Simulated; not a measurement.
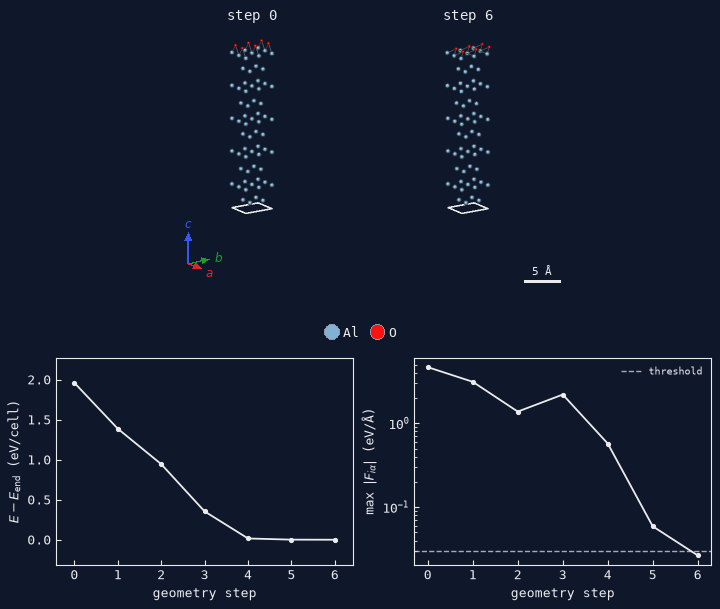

First and last geometry of a constrained relaxation of a slab of composition Al₁₀O (cut from the P6_3/mmc phase), with the history of the run. The picture is a ball-and-stick view of the 2 × 2 repeat of the cell, outlined in the plane, without the vacuum, seen slightly off an axis.

Case: O put at a bridge Al-Al site. The slab is the (0 0 1) face of Al with O on it. 5 atoms are held fixed.

All numbers below come from DFT PBEsol, scalar-relativistic, plane waves, PAW. Set-up: plane-wave cutoff 420 eV; k-point mesh 12 × 12 × 1; occupations gaussian; smearing width 0.1 eV; no spin polarisation; dipole correction; atoms relaxed in a fixed cell; force threshold 0.03 eV/Å; at most 70 steps.

Q: Did the run converge, and what did it change?

A: It converged. The energy falls by 1.960 eV per cell of the calculation in 6 geometry steps. The largest force component left free by the constraints goes from 4.7 to 0.027 eV/Å. The largest move is that of the O atom, 0.89 Å at 53° to the normal (−c side). By element the largest moves are O 0.89 Å, Al 0.12 Å. The cell stays as it was. Some distances before and after: Al–O 2.743 → 1.791 Å, Al–O 1.871 → 1.793 Å. New near contacts form: Al–O (2.74 → 1.79 Å). Among the angles between lasting bonds that change: Al–O–Al 98.6° → 104.6°, O–Al–O 98.6° → 104.6°.

| step | E − E(0), meV/atom | largest force component, eV/Å |
| --- | --- | --- |
| 0 | 0.00 | 4.6708 |
| 1 | -52.08 | 3.1238 |
| 2 | -92.31 | 1.3791 |
| 3 | -146.01 | 2.2007 |
| 4 | -176.71 | 0.5733 |
| 5 | -178.05 | 0.0591 |
| 6 | -178.14 | 0.0266 |

Limits of the set-up: the periodic images lie only 2.8 Å apart, so the values are limited by the cell's size.

Cost: the PBEsol relaxation behind this (11 atoms in its input) needed 10 min of wall time on one thread of Arm Neoverse N1, with a peak memory of 0.6 GiB. Launch command: `dft run input.yaml --threads 1 --pin off --max-ram 2560MiB --backend cpu --events-out ev --progress --plain --runs-dir out`. The host was shared, and the program was a development build.
